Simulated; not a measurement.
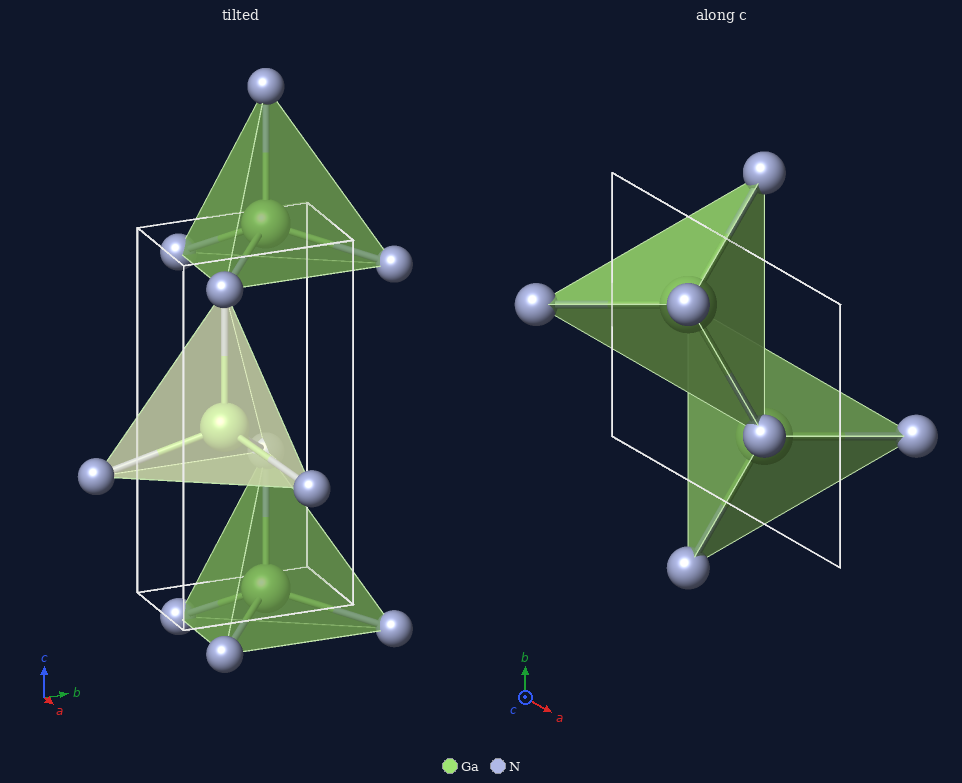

An orthographic polyhedral view of the structure, slightly off an axis and along the c axis. The conventional unit cell is outlined; an atom on or near a face, edge or corner is repeated at each equivalent position. A few atoms beyond the faces are included. Cell: a = 3.18 Å, b = 3.18 Å, c = 5.18 Å, α = 90.00°, β = 90.00°, γ = 120.00°.

It goes back to a structure as deposited in the Crystallography Open Database. Earlier steps of the study, as a rule a relaxation of our own, may have changed the cell and positions, so they can lie some per cent off the listed ones. It was run through an electronic-structure code as a DFT input.

Describe the crystal.

Chemical formula GaN. It belongs to space group P6_3mc (No. 186) and has a primitive hexagonal lattice. The prototype is wurtzite. Cell content 2 Ga, 2 N; Z = 2. The polyhedra are GaN4 tetrahedra; they share corners. The neighbours of Ga are four N in a tetrahedral arrangement at about 1.9 Å. Each N atom is coordinated by four Ga in a tetrahedral arrangement at about 1.9 Å.

All computed values are from DFT r2SCAN, scalar-relativistic, plane waves, PAW. Settings: a plane-wave cutoff of 500 eV, an 8×8×4 sampling of the Brillouin zone, Gaussian smearing of 0.05 eV, no spin polarisation.

What is the band gap, if any?

A semiconductor at this level, with a gap of 2.35 eV, direct.

What net charge does each kind of atom have (Bader)?

Ga +1.66 e; N -1.66 e.

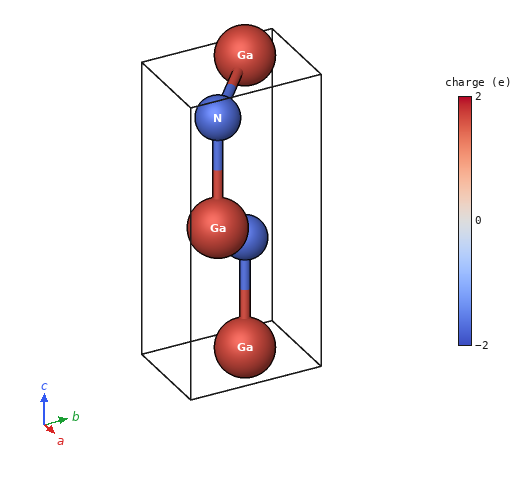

The atoms coloured by those charges. The run's cell of 4 atoms is drawn, so axes and origin can differ from the first picture.

Does this geometry sit at a stationary point of the energy?

Yes. All forces vanish to within 0.01 eV/Å. The pressure is 0.0 GPa, close to zero.

Cost: the r2SCAN single point behind this (4 atoms in its input) took 21 s of wall time on 4 threads of Arm Neoverse V1, with a peak memory of 0.48 GiB. The command was `dft run input.yaml --threads 4 --pin off --max-ram 7168MiB --backend cpu --events-out ev --progress --plain --runs-dir out`. The host was shared, and the program was a development build.
